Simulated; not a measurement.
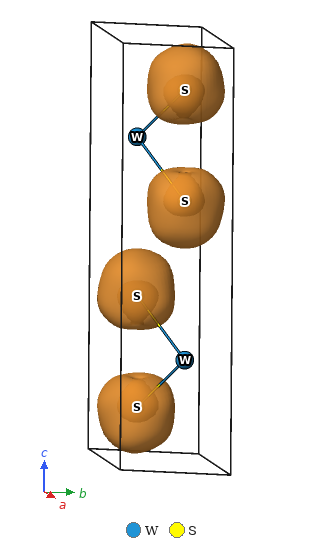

The picture shows: WS2. Isosurface of the ELF at 0.7 (orange), seen slightly off an axis. Core shells and regions of very low density are left out. Sticks mark near contacts.

Space group P-1.

Level of theory: DFT PBE+D3(BJ), scalar-relativistic, plane waves, PAW.

In a PAW calculation such maps are meaningful between the atoms, not at the nuclei.

```
W S
1.0
     3.15421    0.00000    0.00000
     1.57710   -2.73162    0.00000
     0.31542    0.00000  -12.13991
W S
2 4
Cartesian
  1.7348 -0.9105 -9.1049
  3.3119 -1.8211 -3.0350
  1.7348 -0.9105 -4.6096
  3.3119 -1.8211 -10.6796
  1.7348 -0.9105 -1.4603
  3.3119 -1.8211 -7.5303
```

> Where are the electrons localised?

The ELF exceeds this value in four regions wrapped around S (the valence shell of each), counted in one cell of 6 atoms. Any copies at cell faces, edges or corners count once. Profiles from the grid: W–S (2.41 Å): the ELF peaks at about 0.85 in the valence shell of S, 0.8 Å from its nucleus, and is about 0.50 at the midpoint.

Timing: a run of the PBE+D3(BJ) single point behind this (6 atoms in its input) took 17 s of wall time on 2 threads of Arm Neoverse V2, with a peak memory of 0.62 GiB. The host was shared, so the time is rough. The program was a development build.
